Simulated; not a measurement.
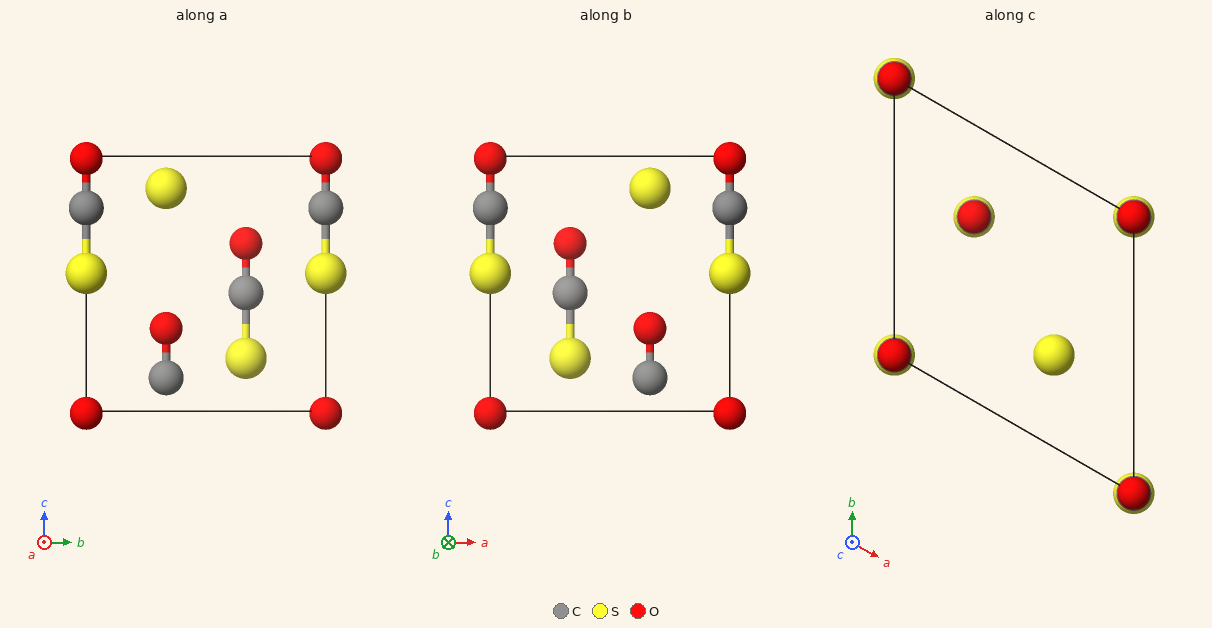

The image is a ball-and-stick drawing of a crystal, viewed along the a axis, along the b axis and along the c axis. The lines enclose the conventional unit cell; boundary atoms appear with their images.

Cell constants: a = 6.59 Å, b = 6.59 Å, c = 6.07 Å, α = 90.00°, β = 90.00°, γ = 120.00°.

Pairs joined by sticks: C–O up to 1.65 Å, C–S up to 2.10 Å (cut-off distances).

The composition is CSO.

> What lattice type does the structure have?

Rhombohedral (trigonal R) lattice; the crystal system is trigonal.

> What space-group symmetry does the structure have?

R3m (No. 160), with C on 3a, S on 3a and O on 3a.

> What is S bonded to?

Each S has one C at about 1.6 Å.

The initial geometry was a structure listed in the Materials Project. Earlier steps of the study may have refined or changed the cell and positions. An electronic-structure calculation with the program was run on it.

At this level of theory the cell isn't at rest (force components up to 1.1 eV/Å), so its distances can differ from those at equilibrium, the more so the softer the solid.

Timing: a run of the PBEsol single point behind this (3 atoms in its input) needed 3.4 s of wall time on one thread (processor not recorded). The program was a development build.
